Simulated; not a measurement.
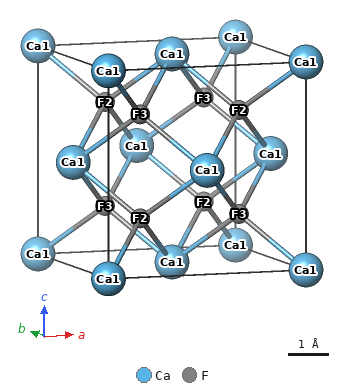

Starting structure of solid CaF$_{2}$ (set up in Fm-3m). A ball-and-stick model of the conventional cell (4 times the calculation's cell), seen slightly off an axis. Lengths and directions refer to the drawn axes.

Case: relaxed at 6 GPa.

Method: DFT LDA, scalar-relativistic, plane waves, PAW.

Input
```yaml
crystal:
  lattice:
    - [0.0, 2.6629890261, 2.6629890261]
    - [2.6629890261, 0.0, 2.6629890261]
    - [2.6629890261, 2.6629890261, 0.0]
  atoms:
    - { symbol: Ca, position: [0.0, 0.0, 0.0] }
    - { symbol: F, position: [0.25, 0.25, 0.25] }
    - { symbol: F, position: [0.75, 0.75, 0.75] }
basis:
  ecutwfc: 420
kpoints:
  mp_grid: { grid: [8, 8, 8] }
hamiltonian:
  xc: lda
scf:
  occupations: { method: fixed }
output:
  forces: true
  stress: true
  eigenvalues: true
relax:
  adjacent_minimum: "off"
  f_tol: 0.001
  max_steps: 60
  cell: { stress_tol: 0.02, p_target: 6.0 }
```

Command:
```bash
dft run input.yaml --threads 1 --pin off --max-ram 3072MiB --backend cpu --events-out ev --progress --plain --runs-dir out
```

Predict the outcome.

The atoms keep their places relative to the cell (all moves are under 0.005 Å). Cell: a = b = c 5.326 → 5.234 Å (−1.7 %). Volume −5.1 %. Near-neighbour distances that change, for instance: Ca1–F2 2.306 → 2.266 Å. The space group stays Fm-3m (No. 225). After 4 accepted moves (6 points after the start) the energy has risen by 11.5 meV per atom. With the target pressure of 6 GPa, the enthalpy E + pV changes by −12.6 meV per atom. All forces vanish by symmetry, so only the cell relaxes. The pressure goes from 0.00 to 5.99 GPa. At 2 points the geometry stayed and the basis and grid were re-selected for the new cell (energy shift of 2.6 meV per atom at most each time).

History of the run:

| step | E − E(0), meV/atom | pressure, GPa | volume, Å³/atom | note |
| --- | --- | --- | --- | --- |
| 0 | 0.00 | 0.00 | 12.590 |  |
| 1 | 6.24 | 5.54 | 12.027 |  |
| 2 | 7.60 | 6.03 | 11.982 |  |
| 3 | 7.51 | 6.00 | 11.985 |  |
| 4 | 10.07 | 5.58 | 11.985 | same geometry, new basis |
| 5 | 11.26 | 6.01 | 11.946 |  |
| 6 | 11.53 | 5.99 | 11.946 | same geometry, new basis |

The end point in the same view:

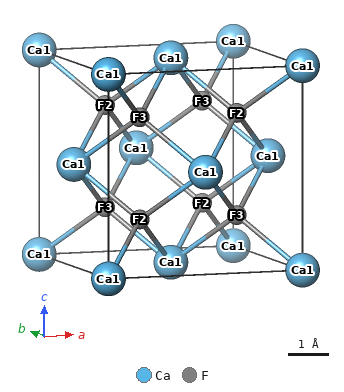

A run of the LDA cell relaxation behind this (3 atoms in its input) took 11 s of wall time on one thread of AMD EPYC 7R43 (Zen 3), with a peak memory of 0.34 GiB. The host was shared with other jobs. The program was a development build.
